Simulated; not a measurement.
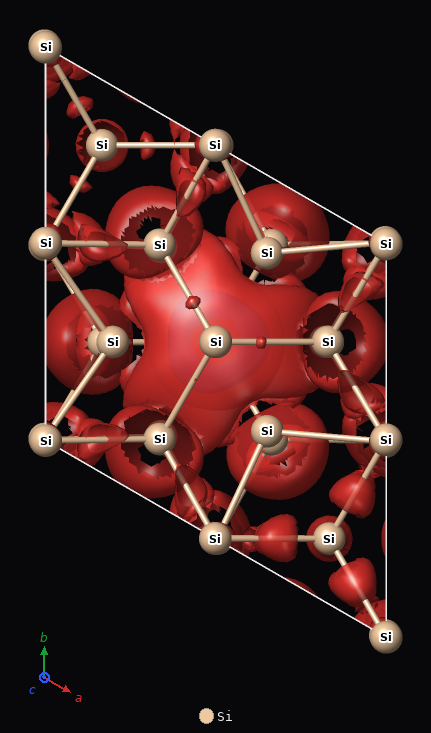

The picture shows: A silicon vacancy in Si (32-site supercell, charge −1 at the neutral defect's positions). Change of density from the neutral defect, for each electron added, positive where density is gained: red surfaces at +0.003 and blue ones at −0.003 1/Å³, in the supercell (defect at the centre) seen along the c axis (the regions close to the nuclei are left out). Cores are masked to 0.8 Å (Si).

Host space group P6_3/mmc; k mesh 3×3×1, Gaussian smearing of 0.05 eV; spin-polarised; the charge is compensated by a uniform background, with no correction for the cell's size. Periodic copies of the defect are only 7.6 Å apart, so its states may overlap. The defect started at one place with small seeded moments; other sites and spin states weren't tried.

The calculation used DFT PBE, scalar-relativistic, plane waves, PAW.

In a PAW calculation such maps are meaningful between the atoms, not at the nuclei.

**Where does the charge come from or go?**

The map is the change of the whole density, so it holds the host's screening as well as the carrier: under 10 % of it stands above the even share that like atoms far from the site hold, and about 20 % lies on the four atoms within 2.1 Å of the site, out of 31. The largest shares are on one Si atom 1.9 Å from the site (under 10 %).
Shares are sums over atomic cells sized by the Bader volumes.
The moment goes from 0.0 to 0.8 μB; a value that isn't whole means levels partly filled under the smearing.
The neutral cell has no gap at its Fermi level: its highest electrons sit in a partly filled band, so moments needn't be whole; PBE's narrow gaps, its spreading of carriers and the small cell can add to this.

Timing: 4 timed runs behind this (inputs of 31 to 32 atoms) needed 2.9 s to 2.4 min of wall time each, on 4 threads of Arm Neoverse V2. Launch command: `dft run input.yaml --threads 4 --pin off --max-ram 10240MiB --backend cpu --events-out ev --progress --plain --runs-dir out`. The machines were shared with other jobs. The program was a development build.
